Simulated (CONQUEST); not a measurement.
# Energy of AlN along an even scaling of the cell

System: AlN (P6₃mc, 8 atoms in the cell).
Method: Kohn-Sham DFT of a periodic cell, PBE, PseudoDojo NC PBE, no spin polarisation (CONQUEST 1.3).

The 7 runs differ only in the geometry, by an even scaling of the cell at fixed fractional positions. The structure derives from an entry of the Crystallography Open Database.

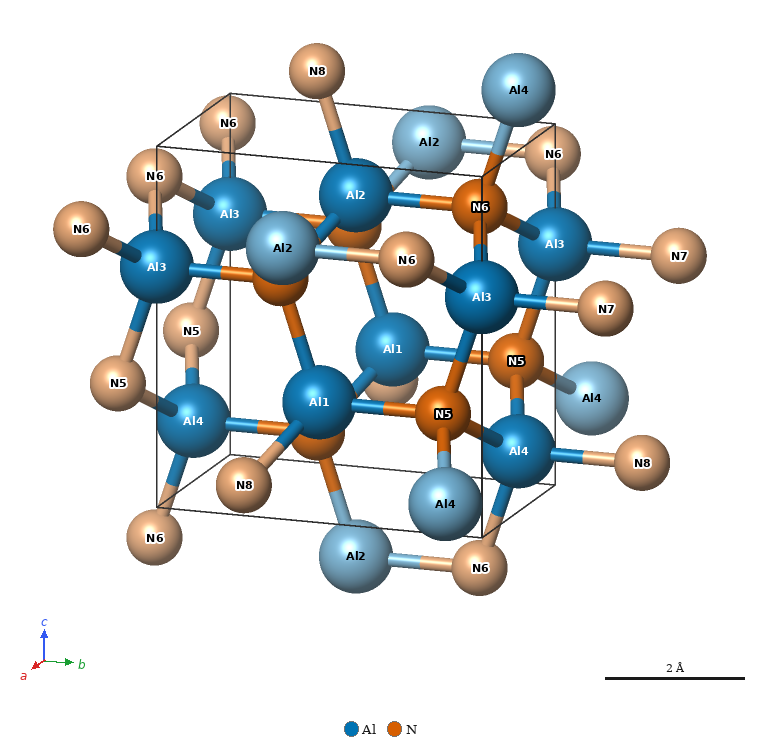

Figure 1. The structure of run 4 (ball-and-stick view of the cell of the calculation, seen slightly off an axis; neighbours outside the cell are drawn fainter; atoms are numbered from 1 in the order of the input).

**Input of run 4**
```
IO.Title AlN
IO.Coordinates coords.dat
IO.FractionalAtomicCoords T
IO.Iprint 2
IO.Iprint_init 1
General.NumberOfSpecies 2
General.PseudopotentialType hamann
AtomMove.TypeOfRun static
AtomMove.FullStress T
Grid.PointsAlongX 36
Grid.PointsAlongY 60
Grid.PointsAlongZ 60
DM.SolutionMethod diagon
Diag.MPMesh T
Diag.GammaCentred T
Diag.MPMeshX 9
Diag.MPMeshY 6
Diag.MPMeshZ 5
Diag.kT 0.00183747
minE.SCTolerance 1e-6
SC.MaxIters 100
IO.AtomChargeOutput T
%block ChemicalSpeciesLabel
1 26.980 Al
2 14.010 N
%endblock
```

Command:
```bash
Conquest
```

Lattice vectors (Å) and fractional positions of run 4:
```
   3.113000    0.000000    0.000000
   0.000000    4.981000    0.000000
   0.000000    0.000000    5.391874
Al  0.000000  0.500000  0.333333
Al  0.500000  0.500000  0.833333
Al  0.000000  0.000000  0.666667
Al  0.500000  0.000000  0.166667
N   0.000000  0.880000  0.333333
N   0.500000  0.880000  0.833333
N   0.000000  0.380000  0.666667
N   0.500000  0.380000  0.166667
```

Run 3 has the same physical settings and fractional positions; its lattice vectors (Å) are:
```
   3.092107    0.000000    0.000000
   0.000000    4.947569    0.000000
   0.000000    0.000000    5.355686
```

**Results, with one run withheld**

```csv
run,volume per atom (Å³),"free energy per atom, from the lowest run given (meV)",pressure (GPa),gap on the mesh (eV)
1,9.824,95.31,27.07,4.75
2,10.033,64.15,20.76,4.55
3,10.242,?,?,?
4,10.451,22.09,11.84,4.17
5,10.660,9.23,7.65,3.98
6,10.869,1.96,3.52,3.81
7,11.078,0.00,−0.17,3.64
```

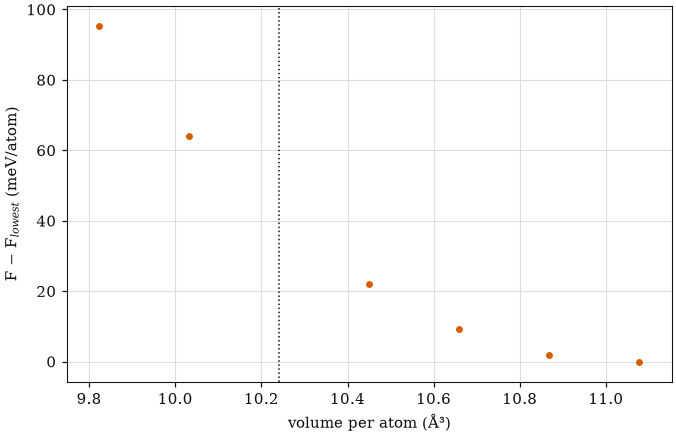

Figure 2. Free energy per atom of the runs given; the dotted line marks run 3.

Fit the runs given and predict run 3.

A cubic polynomial in V^(−2/3) (the Birch–Murnaghan form), fitted to the 6 runs given, misses them by at most 0.28 meV per atom. With x = V^(−2/3) − 0.20894 Å⁻², it reads F = 20.412 + 5307.7 x + 3.3472e+05 x² − 1.1378e+06 x³ (meV per atom). At run 3 it gives 40.02 meV per atom, and the run itself gives 40.15. The slope of the fit gives a pressure −dF/dV of 16.25 GPa there, and the run prints 16.07 GPa. The two needn't agree exactly: the fit is approximate, and the printed stress carries an error of its own. The fit has its minimum at 11.072 Å³ per atom, where V d²F/dV² gives 188 GPa. Cell shape and fractional positions are held, so this is the stiffness under even scaling; the relaxed bulk modulus wasn't computed. The gap on the mesh goes, without turning, from 4.75 eV in run 1 to 3.64 eV in run 7; run 3 has 4.35 eV. These are gaps of this functional on this mesh, which can miss the band edges; they aren't the measured gap.

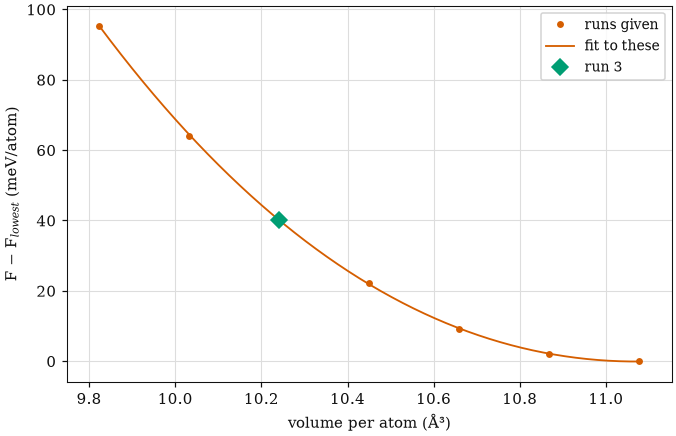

Figure 3. The fit and the withheld run.

**Some lines of the output (run 3)**
```
[...]
      Using Fermi-Dirac smearing
          DFT Total Energy                 :       -50.498897606678028 Ha
          DFT Total Energy                 :       -50.956584136710745 Ha
          DFT Total Energy                 :       -51.005360549018114 Ha
          DFT Total Energy                 :       -51.005581333338370 Ha
          DFT Total Energy                 :       -51.005583305765938 Ha
          DFT Total Energy                 :       -51.005583321786069 Ha
          DFT Total Energy                 :       -51.005583323628947 Ha
      |* DFT total energy        =       -51.005583323628947 Ha
    force: Average pressure:     16.06967753 GPa
```

Notes: Points of doubt noted for this run: small atomic basis. With a small basis of atomic orbitals these values can differ much from converged plane-wave results.

Time and hardware: 7 timed runs behind this (PBE equation of state) took 1.9 to 2.1 min of wall time each (median 2 min), on one thread of Intel Xeon Platinum 8259CL (Skylake/Cascade Lake). The hosts were shared with other jobs, which can slow a run.
